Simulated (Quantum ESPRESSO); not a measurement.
Run report: AgCl, band-structure run

- system: AgCl (2 atoms in the cell)
- method: Kohn-Sham DFT of a periodic cell, TASK, SG15 PBE 1.2, no spin polarisation (Quantum ESPRESSO 7.5)

The structure derives from an entry of the Crystallography Open Database.

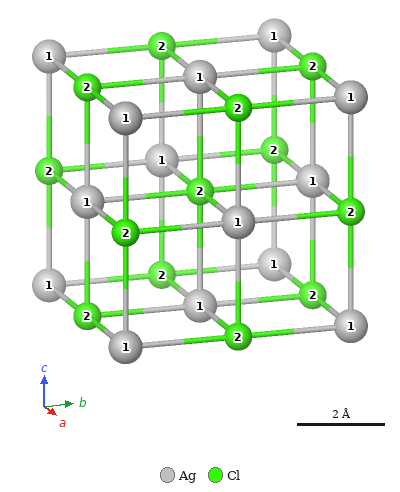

Figure 1. The structure (ball-and-stick view of the cell 4 times as large as that of the calculation, set on its symmetry axes, seen slightly off an axis; atoms are numbered from 1 in the order of the input). An atom can appear more than once, as a periodic image.

### Input
```
&CONTROL
  calculation = 'scf'
  prefix = 'pwscf'
  outdir = './tmp'
  pseudo_dir = './pseudo'
  tprnfor = .true.
  tstress = .true.
  disk_io = 'low'
/
&SYSTEM
  ibrav = 0
  A = 3.86787409
  nat = 2
  ntyp = 2
  ecutwfc = 70
  nbnd = 20
  input_dft = 'XC-000I-012L-000I-000I-707L-000I'
  occupations = 'smearing'
  smearing = 'fd'
  degauss = 0.00367493
  nosym = .true.
/
&ELECTRONS
  conv_thr = 1d-08
  electron_maxstep = 120
  mixing_beta = 0.5
/
ATOMIC_SPECIES
Ag   107.8682 Ag_ONCV_PBE-1.2.upf
Cl    35.4500 Cl_ONCV_PBE-1.2.upf
CELL_PARAMETERS alat
   0.0000000000    0.7071067818    0.7071067818
   0.7071067818    0.0000000000    0.7071067818
   0.7071067818    0.7071067818    0.0000000000
ATOMIC_POSITIONS alat
Ag     0.0000000000    0.0000000000    0.0000000000
Cl     0.7071067818    0.7071067818    0.7071067818
K_POINTS automatic
6 6 6 0 0 0
```

### File bands.in
```
&CONTROL
  calculation = 'bands'
  prefix = 'pwscf'
  outdir = './tmp'
  pseudo_dir = './pseudo'
  disk_io = 'low'
  verbosity = 'high'
/
&SYSTEM
  ibrav = 0
  A = 3.86787409
  nat = 2
  ntyp = 2
  ecutwfc = 70
  nbnd = 20
  input_dft = 'XC-000I-012L-000I-000I-707L-000I'
  occupations = 'smearing'
  smearing = 'fd'
  degauss = 0.00367493
  nosym = .true.
/
&ELECTRONS
  conv_thr = 1d-08
  electron_maxstep = 120
  mixing_beta = 0.5
  diago_full_acc = .true.
  startingwfc = 'random'
/
ATOMIC_SPECIES
Ag   107.8682 Ag_ONCV_PBE-1.2.upf
Cl    35.4500 Cl_ONCV_PBE-1.2.upf
CELL_PARAMETERS alat
   0.0000000000    0.7071067818    0.7071067818
   0.7071067818    0.0000000000    0.7071067818
   0.7071067818    0.7071067818    0.0000000000
ATOMIC_POSITIONS alat
Ag     0.0000000000    0.0000000000    0.0000000000
Cl     0.7071067818    0.7071067818    0.7071067818
K_POINTS crystal
60
 0.0000000000  0.0000000000  0.0000000000 1
 0.0625000000  0.0000000000  0.0625000000 1
 0.1250000000  0.0000000000  0.1250000000 1
 0.1875000000  0.0000000000  0.1875000000 1
 0.2500000000  0.0000000000  0.2500000000 1
 0.3125000000  0.0000000000  0.3125000000 1
 0.3750000000  0.0000000000  0.3750000000 1
 0.4375000000  0.0000000000  0.4375000000 1
 0.5000000000  0.0000000000  0.5000000000 1
 0.5000000000  0.0625000000  0.5625000000 1
 0.5000000000  0.1250000000  0.6250000000 1
 0.5000000000  0.1875000000  0.6875000000 1
 0.5000000000  0.2500000000  0.7500000000 1
 0.4375000000  0.3125000000  0.7500000000 1
 0.3750000000  0.3750000000  0.7500000000 1
 0.3375000000  0.3375000000  0.6750000000 1
 0.3000000000  0.3000000000  0.6000000000 1
 0.2625000000  0.2625000000  0.5250000000 1
 0.2250000000  0.2250000000  0.4500000000 1
 0.1875000000  0.1875000000  0.3750000000 1
 0.1500000000  0.1500000000  0.3000000000 1
 0.1125000000  0.1125000000  0.2250000000 1
 0.0750000000  0.0750000000  0.1500000000 1
 0.0375000000  0.0375000000  0.0750000000 1
 0.0000000000  0.0000000000  0.0000000000 1
 0.0625000000  0.0625000000  0.0625000000 1
 0.1250000000  0.1250000000  0.1250000000 1
 0.1875000000  0.1875000000  0.1875000000 1
 0.2500000000  0.2500000000  0.2500000000 1
 0.3125000000  0.3125000000  0.3125000000 1
 0.3750000000  0.3750000000  0.3750000000 1
 0.4375000000  0.4375000000  0.4375000000 1
 0.5000000000  0.5000000000  0.5000000000 1
 0.5250000000  0.4500000000  0.5250000000 1
 0.5500000000  0.4000000000  0.5500000000 1
 0.5750000000  0.3500000000  0.5750000000 1
 0.6000000000  0.3000000000  0.6000000000 1
 0.6250000000  0.2500000000  0.6250000000 1
 0.5833333333  0.2500000000  0.6666666667 1
 0.5416666667  0.2500000000  0.7083333333 1
 0.5000000000  0.2500000000  0.7500000000 1
 0.5000000000  0.2857142857  0.7142857143 1
 0.5000000000  0.3214285714  0.6785714286 1
 0.5000000000  0.3571428571  0.6428571429 1
 0.5000000000  0.3928571429  0.6071428571 1
 0.5000000000  0.4285714286  0.5714285714 1
 0.5000000000  0.4642857143  0.5357142857 1
 0.5000000000  0.5000000000  0.5000000000 1
 0.4821428571  0.4821428571  0.5357142857 1
 0.4642857143  0.4642857143  0.5714285714 1
 0.4464285714  0.4464285714  0.6071428571 1
 0.4285714286  0.4285714286  0.6428571429 1
 0.4107142857  0.4107142857  0.6785714286 1
 0.3928571429  0.3928571429  0.7142857143 1
 0.3750000000  0.3750000000  0.7500000000 1
 0.6250000000  0.2500000000  0.6250000000 1
 0.5937500000  0.1875000000  0.5937500000 1
 0.5625000000  0.1250000000  0.5625000000 1
 0.5312500000  0.0625000000  0.5312500000 1
 0.5000000000  0.0000000000  0.5000000000 1
```

Machine: 1 thread of Arm Neoverse V1, 24 GiB of memory available, shared host.

Command:
```bash
OMP_NUM_THREADS=1 pw.x -in pw.in > pw.out
OMP_NUM_THREADS=1 pw.x -in bands.in > bands.out
```

### Log
```
This program is part of the open-source Quantum ESPRESSO suite
     for quantum simulation of materials; please cite
         "P. Giannozzi et al., J. Phys.:Condens. Matter 21 395502 (2009);
         "P. Giannozzi et al., J. Phys.:Condens. Matter 29 465901 (2017);
         "P. Giannozzi et al., J. Chem. Phys. 152 154105 (2020);
          URL
     in publications or presentations arising from this work. More details at

     Message from routine matching_shortIDs:
     WARNING: an MGGA functional of one kind has been read together with a non-MGGA one of the other kind. This is not a standard choice and has not been tested outside PW.

     IMPORTANT: XC functional enforced from input :
     Exchange-correlation= XC-000I-012L-000I-000I-707L-000I
                           (   0  12   0   0   0 707   0)
     Any further DFT definition will be discarded
     Please, verify this is what you really want

     G-vector sticks info
     --------------------
     sticks:   dense  smooth     PW     G-vecs:    dense   smooth      PW
     Sum        1039    1039    313                22075    22075    3695

     Using Slab Decomposition

     bravais-lattice index     =            0
     lattice parameter (alat)  =       7.3092  a.u.
     unit-cell volume          =     276.1205 (a.u.)^3
     number of atoms/cell      =            2
     number of atomic types    =            2
     number of electrons       =        26.00
     number of Kohn-Sham states=           20
     kinetic-energy cutoff     =      70.0000  Ry
     charge density cutoff     =     280.0000  Ry
     scf convergence threshold =      1.0E-08
     mixing beta               =       0.5000
     number of iterations used =            8  plain     mixing
     Exchange-correlation= XC-000I-012L-000I-000I-707L-000I
                           (   0  12   0   0   0 707   0)

     celldm(1)=   7.309223  celldm(2)=   0.000000  celldm(3)=   0.000000
     celldm(4)=   0.000000  celldm(5)=   0.000000  celldm(6)=   0.000000

     crystal axes: (cart. coord. in units of alat)
               a(1) = (   0.000000   0.707107   0.707107 )
               a(2) = (   0.707107   0.000000   0.707107 )
               a(3) = (   0.707107   0.707107   0.000000 )

     reciprocal axes: (cart. coord. in units 2 pi/alat)
               b(1) = ( -0.707107  0.707107  0.707107 )
               b(2) = (  0.707107 -0.707107  0.707107 )
               b(3) = (  0.707107  0.707107 -0.707107 )

     PseudoPot. # 1 for Ag read from file:
     Ag_ONCV_PBE-1.2.upf
     Pseudo is Norm-conserving, Zval = 19.0
     Generated using ONCVPSP code by D. R. Hamann
     Using radial grid of  602 points,  6 beta functions with:
                l(1) =   0
                l(2) =   0
                l(3) =   1
                l(4) =   1
                l(5) =   2
                l(6) =   2

     PseudoPot. # 2 for Cl read from file:
     Cl_ONCV_PBE-1.2.upf
     Pseudo is Norm-conserving, Zval =  7.0
     Generated using ONCVPSP code by D. R. Hamann
     Using radial grid of  602 points,  4 beta functions with:
                l(1) =   0
                l(2) =   0
                l(3) =   1
                l(4) =   1

     atomic species   valence    mass     pseudopotential
     Ag               19.00   107.86820     Ag( 1.00)
     Cl                7.00    35.45000     Cl( 1.00)

     No symmetry found

   Cartesian axes

     site n.     atom                  positions (alat units)
         1        Ag     tau(   1) = (   0.0000000   0.0000000   0.0000000  )
         2        Cl     tau(   2) = (   0.7071068   0.7071068   0.7071068  )

     number of k points=   112  Fermi-Dirac smearing, width (Ry)=  0.0037

     Number of k-points >= 100: set verbosity='high' to print them.

     Dense  grid:    22075 G-vectors     FFT dimensions: (  40,  40,  40)

     WARNING: libxc functional with ID   12 depends
      on external parameters: check the user_guide of
      QE if you need to modify them or to check their
      default values.

     WARNING: libxc functional with ID  707 depends
      on external parameters: check the user_guide of
      QE if you need to modify them or to check their
      default values.

     Initial potential from superposition of free atoms

     starting charge      25.9563, renormalised to      26.0000
     Starting wfcs are random

     Self-consistent Calculation

     iteration #  1     ecut=    70.00 Ry     beta= 0.50
     Davidson diagonalization with overlap
     ethr =  1.00E-02,  avg # of iterations =  9.4

     total energy              =    -318.32309137 Ry
     estimated scf accuracy    <      22.03099982 Ry

     iteration #  2     ecut=    70.00 Ry     beta= 0.50
     Davidson diagonalization with overlap
     ethr =  1.00E-02,  avg # of iterations =  1.0

     total energy              =    -318.30657924 Ry
     estimated scf accuracy    <       5.80480364 Ry

     iteration #  3     ecut=    70.00 Ry     beta= 0.50
     Davidson diagonalization with overlap
     ethr =  1.00E-02,  avg # of iterations =  1.0

     total energy              =    -318.32815669 Ry
     estimated scf accuracy    <       0.01428817 Ry

     iteration #  4     ecut=    70.00 Ry     beta= 0.50
     Davidson diagonalization with overlap
     ethr =  5.50E-05,  avg # of iterations =  4.8

     total energy              =    -318.32979230 Ry
     estimated scf accuracy    <       0.00284501 Ry

     iteration #  5     ecut=    70.00 Ry     beta= 0.50
     Davidson diagonalization with overlap
     ethr =  1.09E-05,  avg # of iterations =  1.7

     total energy              =    -318.33012043 Ry
     estimated scf accuracy    <       0.00086077 Ry

     iteration #  6     ecut=    70.00 Ry     beta= 0.50
     Davidson diagonalization with overlap
     ethr =  3.31E-06,  avg # of iterations =  1.9

     total energy              =    -318.33017023 Ry
     estimated scf accuracy    <       0.00015278 Ry

     iteration #  7     ecut=    70.00 Ry     beta= 0.50
     Davidson diagonalization with overlap
     ethr =  5.88E-07,  avg # of iterations =  1.5

     total energy              =    -318.33018247 Ry
     estimated scf accuracy    <       0.00000315 Ry

     iteration #  8     ecut=    70.00 Ry     beta= 0.50
     Davidson diagonalization with overlap
     ethr =  1.21E-08,  avg # of iterations =  2.5

     total energy              =    -318.33018371 Ry
     estimated scf accuracy    <       0.00001156 Ry

     iteration #  9     ecut=    70.00 Ry     beta= 0.50
     Davidson diagonalization with overlap
     ethr =  1.21E-08,  avg # of iterations =  1.8

     total energy              =    -318.33018400 Ry
     estimated scf accuracy    <       0.00000007 Ry

     iteration # 10     ecut=    70.00 Ry     beta= 0.50
     Davidson diagonalization with overlap
     ethr =  2.51E-10,  avg # of iterations =  2.3

     End of self-consistent calculation

     Number of k-points >= 100: set verbosity='high' to print the bands.

     the Fermi energy is     9.7022 ev

!    total energy              =    -318.33018402 Ry
     estimated scf accuracy    <          3.1E-09 Ry
     smearing contrib. (-TS)   =      -0.00000000 Ry
     internal energy E=F+TS    =    -318.33018402 Ry

     The total energy is F=E-TS. E is the sum of the following terms:
     one-electron contribution =    -168.89918953 Ry
     hartree contribution      =      94.24154553 Ry
     xc contribution           =     -33.77566686 Ry
     ewald contribution        =    -209.89687316 Ry

     convergence has been achieved in  10 iterations

     Forces acting on atoms (cartesian axes, Ry/au):

     atom    1 type  1   force =    -0.00000014   -0.00000012   -0.00000044
     atom    2 type  2   force =     0.00000014    0.00000012    0.00000044

     Total force =     0.000001     Total SCF correction =     0.000005
     SCF correction compared to forces is large: reduce conv_thr to get better values

     Computing stress (Cartesian axis) and pressure

          total   stress  (Ry/bohr**3)                   (kbar)     P=      112.32
   0.00076354   0.00000000   0.00000000          112.32        0.00        0.00
   0.00000000   0.00076354  -0.00000000            0.00      112.32       -0.00
   0.00000000  -0.00000000   0.00076354            0.00       -0.00      112.32

=------------------------------------------------------------------------------=
   JOB DONE.
=------------------------------------------------------------------------------=
```

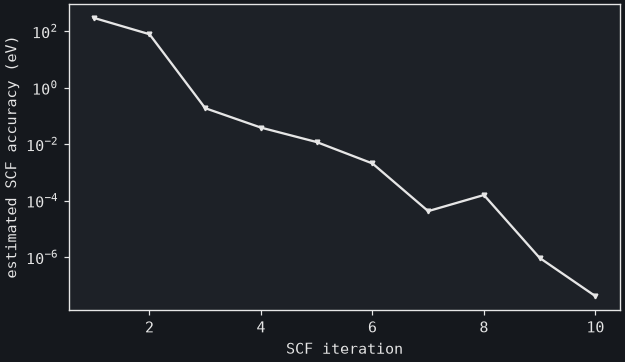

Figure 2. Convergence of the self-consistent field: estimated SCF accuracy against the iteration. The field takes 10 iterations in all.

### Key numbers

| quantity | value |
| --- | --- |
| outcome | converged |
| space group (tolerance 0.01 Å) | Fm-3m (225) |
| electrons treated | 26 |
| free energy | −4331.1028 eV |
| Fermi energy | 9.702 eV |
| gap on the k-point mesh | 2.28 eV |
| gap on the band path | 2.28 eV |
| pressure | 11.23 GPa |
| largest force (length of the vector) | under 0.001 eV/Å |
| wall time | 7.7 min |
| peak memory | 0.15 GiB |

### Remarks

Further notes kept with the run: potentials made for another functional; this file of Cl or I parts from the other sets. Notes on the run: SCF correction compared to forces is large; WARNING: an MGGA functional of one kind has been read together with a non-MGGA one of the other kind. This is. Points of doubt noted for this run: potentials made for another functional; this file of cl or i parts from the other sets. The cell is under a pressure of 11.2 GPa at this level, so it is not at its volume of zero pressure.
